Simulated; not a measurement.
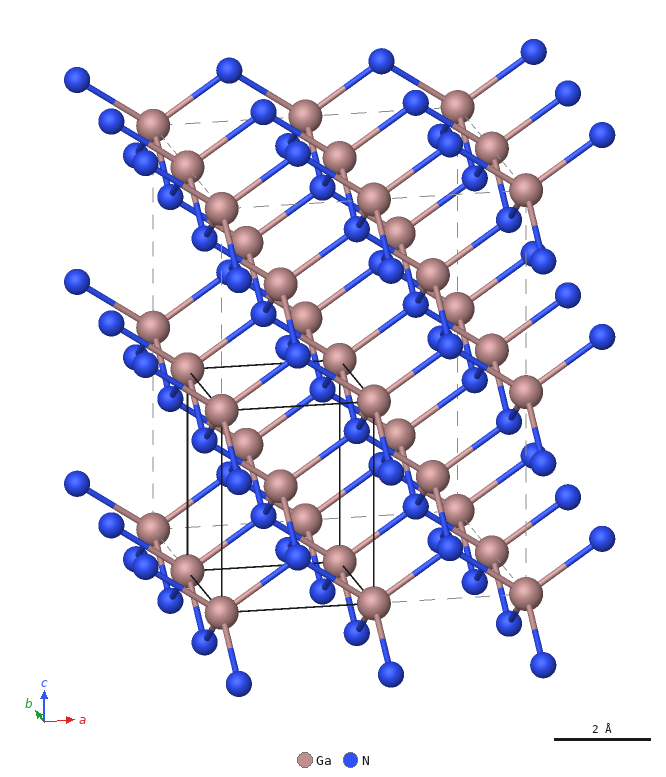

An orthographic ball-and-stick view of the structure, slightly off an axis. Shown are 2×2×2 repeats of the conventional unit cell, one of them outlined in solid lines. Some atoms of the next cells are drawn as well.

Describe the crystal.

The formula is GaN. Its lattice is body-centred tetragonal, its space group I-4m2 (No. 119). Cell content 2 Ga, 2 N; Z = 2. Each Ga atom is coordinated by four N in a tetrahedral arrangement at about 2.0 Å. Around each N lie four Ga in a tetrahedral arrangement at about 2.0 Å. The bonds build a three-dimensional framework.

The initial geometry was a structure listed in the Materials Project. The cell was then strained or its atoms displaced on purpose. It went into a calculation with the program.

The PBE single point behind this (2 atoms in its input) needed 3 s on one thread of Arm Neoverse V1, with a peak memory of 0.31 GiB. The host was shared, so the time is rough. The program was a development build.
